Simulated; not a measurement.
```xyz
9
Lattice="0.0000 6.5552 3.7845 0.0000 0.0000 -7.5690 -3.9888 0.0000 0.0000" Properties=species:S:1:pos:R:3 pbc="T T T"
Cd    0.0000    1.6608    0.9588
Cd    0.0000    0.0000   -1.9176
Cd    0.0000    4.8944   -2.8257
Gd   -1.9944    3.8874    2.2443
Gd   -1.9944    0.0000   -4.4886
Gd   -1.9944    2.6678   -1.5402
Pd    0.0000    2.1851   -3.7844
Pd    0.0000    4.3701    0.0000
Pd   -1.9944    0.0000   -7.5689
```

Space group P-62m; a cell that goes back to a database of computed crystals (as listed there, or changed since), not necessarily the ambient phase; spin-polarised.

Computed with DFT r2SCAN, scalar-relativistic, plane waves, PAW.

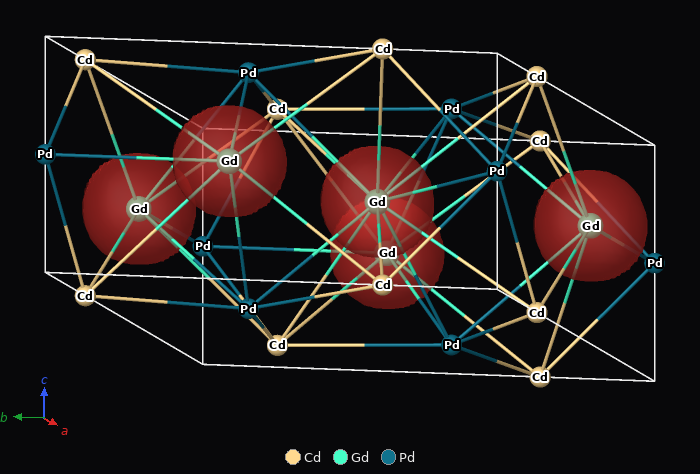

GdCdPd. Isosurfaces of the spin density at +0.15 (red) and −0.15 e/Å³ (blue), seen at an oblique angle. Sticks mark near contacts.

In a PAW calculation such maps are meaningful between the atoms, not at the nuclei.

Question: Where is the spin, and how is it ordered?

Answer: The largest spin moments sit on Gd: +7.2 μB (×3) in one cell of 9 atoms: parallel moments (a ferromagnetic arrangement) in this solution. The cell of the calculation (9 atoms) carries 22.6 μB of net spin moment. Only one sign reaches the isovalue.

The r2SCAN cell relaxation behind this (9 atoms in its input) took 24 min of wall time on 8 threads of Arm Neoverse N1, with a peak memory of 3.7 GiB. Command: `dft run input.yaml --threads 8 --pin off --max-ram 14336MiB --backend cpu --events-out ev --progress --plain --runs-dir out`. The host was shared with other jobs. The program was a development build.
